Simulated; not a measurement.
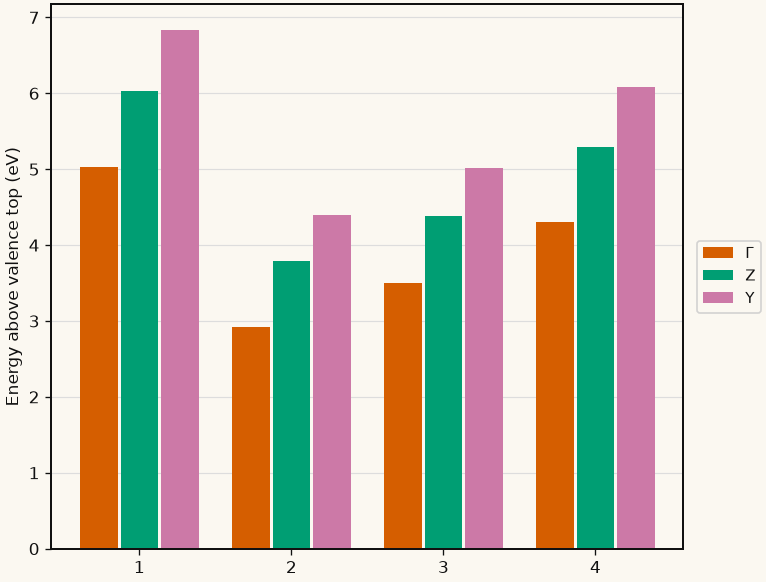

Lowest conduction level at each named k point, counted from the valence-band top at Γ, by several methods on one cell of LaInO3, space group Pnma (No. 62), 20 atoms in the cell, relaxed with r2SCAN; a = 5.95 Å, b = 8.25 Å, c = 5.74 Å, α = 90.00°, β = 90.00°, γ = 90.00°. All runs are without spin-orbit coupling and carry no moments. In reduced coordinates of the cell that was run, Z is (0, 0.5, 0) and Y is (0.5, 0, 0). The cell is at 4 GPa in PBE.

### Which column is which method? They are HSE06, PBE0, r2SCAN and PBE.

1 is PBE0; 2 is PBE; 3 is r2SCAN; 4 is HSE06.

| method | program | Γ (eV) | Z (eV) | Y (eV) |
| --- | --- | --- | --- | --- |
| PBE | unnamed code | 2.92 | 3.79 | 4.40 |
| r2SCAN | unnamed code | 3.50 | 4.39 | 5.01 |
| HSE06 | unnamed code | 4.31 | 5.29 | 6.08 |
| PBE0 | unnamed code | 5.03 | 6.03 | 6.83 |

### Does PBE0 shift these levels rigidly from PBE?

The shifts are +2.11 eV at Γ, +2.24 eV at Z and +2.43 eV at Y, and at points that aren't plotted +2.46 eV (X), +2.62 eV (U), +2.90 eV (S), +2.59 eV (T) and +3.11 eV (R): over the named points that both runs hold, a spread of 1.00 eV on a mean of 2.56 eV, so one shift doesn't describe them.

Settings. PBE: built-in PAW set, 4×4×4 k mesh, 420 eV cutoff, Fermi-Dirac smearing of 0.02 eV. r2SCAN: built-in PAW set, 4×4×4 k mesh, 500 eV cutoff, fixed occupations. HSE06: built-in PAW set, 4×2×4 k mesh, 420 eV cutoff, fixed occupations. PBE0: built-in PAW set, 4×2×4 k mesh, 420 eV cutoff, fixed occupations.

The cell comes from a database of computed structures, and whether it is the stable form of this composition wasn't checked. r2SCAN, HSE06 and PBE0: the PAW data sets were made with another functional. PBE and r2SCAN: semilocal functionals put the empty 4f levels of La too low. LDA, GGA and most meta-GGA functionals understate gaps. In reduced coordinates of the cell that was run, X is (0, 0, 0.5), U is (0, 0.5, 0.5), S is (0.5, 0, 0.5), T is (0.5, 0.5, 0) and R is (0.5, 0.5, 0.5).

Wall time of the runs with 20 atoms in the input: r2SCAN single point, 15 s; PBE band structure, 24 s; PBE0 single point, 3.4 min; HSE06 single point, 4.5 min. They ran on one NVIDIA H100 GPU, with 2 threads of AMD EPYC 7R13 (Zen 3). This isn't a like-for-like benchmark. The hosts were shared, and the program was a development build.
